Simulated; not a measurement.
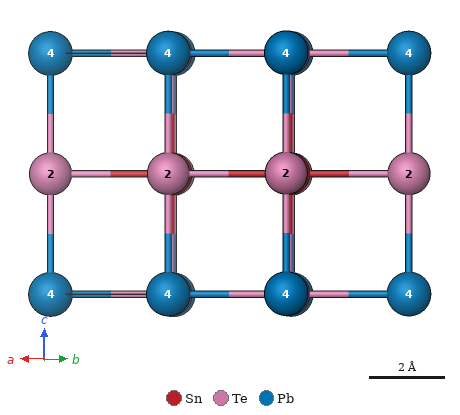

The starting point is a symmetric starting cell of SnTe2Pb. A ball-and-stick model of the cell of the calculation, repeated 1 × 2 × 1 with one cell outlined, seen from a free direction.

All numbers below come from DFT PBEsol, scalar-relativistic, plane waves, PAW. (plane-wave cutoff 420 eV; k-point mesh 8 × 8 × 6; occupations gaussian; smearing width 0.05 eV; no spin polarisation)

Now this is done to it. The cell is strained by +3.5 % along c and +0.5 % across it (volume +4.4 %), the atoms keeping their fractional coordinates. No relaxation follows. The starting cell wasn't computed here and needn't be at equilibrium, so the pressure needn't be due to the change alone.

The input:
```yaml
crystal:
  lattice:
    - [4.5859079929, 0.0, 0.0]
    - [0.0, 4.5859079929, 0.0]
    - [0.0, 0.0, 6.689254484]
  atoms:
    - { symbol: Sn, position: [0.5, 0.5, 0.5] }
    - { symbol: Te, position: [0.0, 0.0, 0.5] }
    - { symbol: Te, position: [0.5, 0.5, 0.0] }
    - { symbol: Pb, position: [0.0, 0.0, 0.0] }
basis:
  ecutwfc: 420
kpoints:
  mp_grid: { grid: [8, 8, 6] }
hamiltonian:
  xc: pbesol
scf:
  occupations: { method: gaussian, width: 0.05 }
output:
  forces: true
  stress: true
  eigenvalues: true
  populations: true
```

Launched with:
```bash
dft run input.yaml --threads 1 --pin off --max-ram 1331MiB --backend cpu --events-out ev --progress --plain --runs-dir out
```

Q: What does the calculation give for the changed structure?

A: Near-neighbour distances before and after: Sn–Te 3.229 → 3.243 to 3.345 Å, Pb–Te 3.229 → 3.243 to 3.345 Å. The space group stays P4/mmm (No. 123). The pressure is −3.1 GPa (not all of it need come from the change, since the unchanged cell can be under pressure at this level too). The principal stresses (compression positive) are −4.8 GPa along c and −2.3 GPa across it. All forces vanish by symmetry.

Drawn alike, the variant:

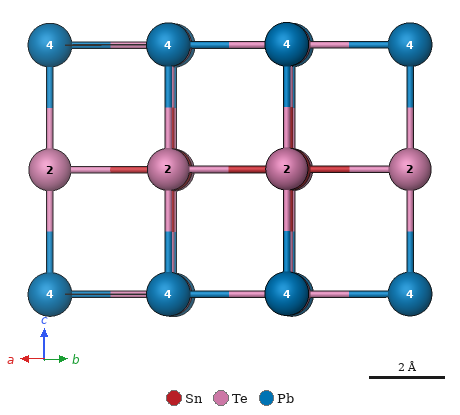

Run time: the PBEsol single point behind this (4 atoms in its input) needed 29 s of wall time on one thread (processor not recorded). The program was a development build.
